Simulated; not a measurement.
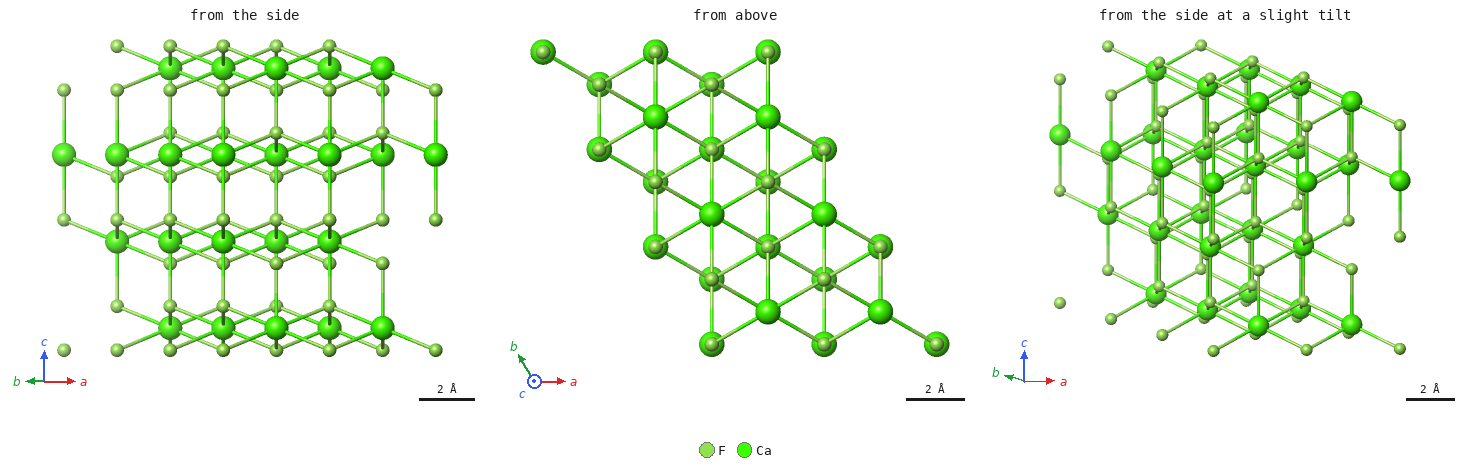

A ball-and-stick picture of a periodic slab, seen from the side, from above and from the side at a slight tilt. The surface normal points up in side views; the vacuum is left out. 2×3 cells are drawn in the plane, with atoms at the edges repeated.

The cell holds 4 Ca, 8 F. The slab was cut from bulk CaF2 (Fm-3m).

### With which atoms do the two faces end?

The top face ends in F, the bottom face in F. The two faces are alike.

### How thick is it?

About 11 Å from the lowest to the highest atom.

### Write the layer sequence, upper face first.

Twelve planes: F / Ca / F / F / Ca / F / F / Ca / F / F / Ca / F.

### What is the orientation of the surface?

(1 1 1).

Theory: DFT PBE, scalar-relativistic, plane waves, PAW. Numerical settings: plane-wave cutoff 420 eV, a 9×9×1 sampling of the Brillouin zone, Gaussian smearing of 0.05 eV, no spin polarisation.

### Where are the valence and conduction edges, measured from the vacuum above the top face?

The valence edge lies 8.06 eV below it (ionisation potential) and the conduction edge 1.40 eV (electron affinity). These are Kohn-Sham band edges, only estimates of the true removal and addition energies, and on cut faces they can belong to dangling-bond states in place of the bulk bands.

The structure was taken from a structure based on an entry of the Crystallography Open Database, from which, or from its relaxed cell, a slab was cut. The atoms were relaxed in a fixed cell with DFT PBE, scalar-relativistic, plane waves, PAW.

The PBE relaxation behind this (12 atoms in its input) took 57 s on one thread of virtual AMD Turin (Zen 5), with a peak memory of 0.61 GiB. Launch command: `dft run input.yaml --threads 1 --pin off --max-ram 2560MiB --backend cpu --events-out ev --progress --plain --runs-dir out`. The host was shared with other jobs. The program was a development build.
